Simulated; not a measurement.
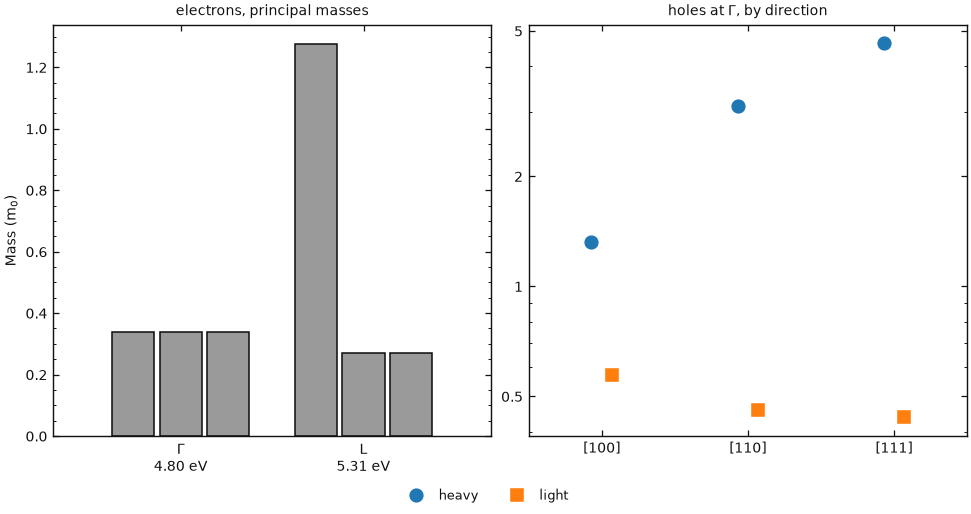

Effective masses at the band extrema of rocksalt LiBr, space group Fm-3m, 2 atoms in the primitive cell, in a cell relaxed beforehand (cubic a = 5.412 Å), in units of the free-electron mass, from finite differences of the levels. Left, the three principal masses of each conduction valley, with its energy above the valence top; right, the masses of the bands that meet at the valence top. Each mass comes from the mean inverse mass of a pair of spin states, which spin-orbit coupling splits away from the extremum where the crystal has no centre of inversion.

PBEsol, all-electron LAPW, spin-orbit coupling, no magnetisation, 8×8×8 k mesh.

What are the masses of the lowest valley?

It lies at Γ, 4.80 eV above the valence top, and is isotropic with m* = 0.338.

How do the hole masses depend on direction?

Along [100] 1.32 and 0.574; along [110] 3.11 and 0.459; along [111] 4.62 and 0.438. In the Luttinger form that is γ1 = 1.25, γ2 = 0.25 and γ3 = 0.52.

Not shown: a further valence band at Γ, 0.557 eV under the top.

| valley | energy (eV) | valleys | m1 | m2 | m3 |
| --- | --- | --- | --- | --- | --- |
| Γ | 4.80 | 1 | 0.338 | 0.338 | 0.338 |
| L | 5.31 | 4 | 1.27 | 0.269 | 0.269 |

LDA, GGA and most meta-GGA functionals understate gaps. An understated gap makes light masses too light.

Time and hardware: the run behind this (2 atoms in its input) took 28 s of wall time on one thread of Arm Neoverse V2, with a peak memory of 0.31 GiB. Launch command: `dft run input.yaml --threads 1 --pin off --max-ram 3072MiB --backend cpu --events-out ev --progress --plain --runs-dir out`. The host was shared, and the program was a development build.
